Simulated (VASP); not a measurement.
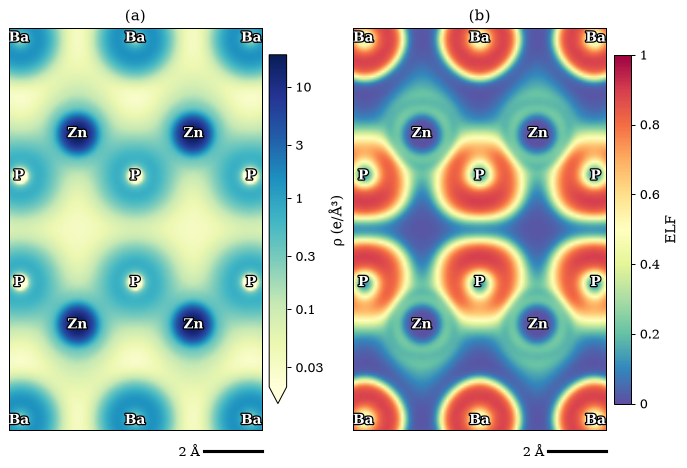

BaZn2P2. (a) valence charge density (pseudo); (b) electron localisation function on the (100) plane of the conventional cell.

Space group I4/mmm.

Method: Kohn-Sham DFT of a periodic cell, PBE, VASP PAW PBE potentials, minimal in VASP.

The density is the valence pseudo-density of a PAW calculation; it isn't the true density close to the nuclei.

```cif
data_structure
_symmetry_space_group_name_H-M 'P 1'
_symmetry_Int_Tables_number 1
_cell_length_a 4.0190
_cell_length_b 4.0190
_cell_length_c 13.2280
_cell_angle_alpha 90.000
_cell_angle_beta 90.000
_cell_angle_gamma 90.000
_cell_volume 213.66
loop_
_atom_site_label
_atom_site_type_symbol
_atom_site_fract_x
_atom_site_fract_y
_atom_site_fract_z
_atom_site_occupancy
Ba1 Ba 0.00000 0.00000 0.00000 1
Ba2 Ba 0.50000 0.50000 0.50000 1
Zn1 Zn 0.50000 0.00000 0.25000 1
Zn2 Zn 0.00000 0.50000 0.75000 1
Zn3 Zn 0.00000 0.50000 0.25000 1
Zn4 Zn 0.50000 0.00000 0.75000 1
P1 P 0.00000 0.00000 0.63930 1
P2 P 0.50000 0.50000 0.13930 1
P3 P 0.00000 0.00000 0.36070 1
P4 P 0.50000 0.50000 0.86070 1
```

Interpret the plot.

Answer. The plane passes through Ba, Zn and P nuclei. Zn–P (2.49 Å): ρ at the midpoint is about 0.39 e/Å³; the ELF peaks at about 0.80 in the valence shell of P, 0.9 Å from its nucleus, and is about 0.55 at the midpoint. Between the atoms the lowest density in this plane is 0.03 e/Å³. The features right at Ba lie inside the PAW spheres, where the map follows smoothed inner orbitals and isn't to be read closely.

Timing: the PBE single point behind this (5 atoms in its input) needed 5.5 min on one MPI rank of Intel Xeon 6975P-C (Granite Rapids). Command: `mpirun -np 1 vasp_std > vasp.out`. The host was shared with other jobs, which can slow a run.
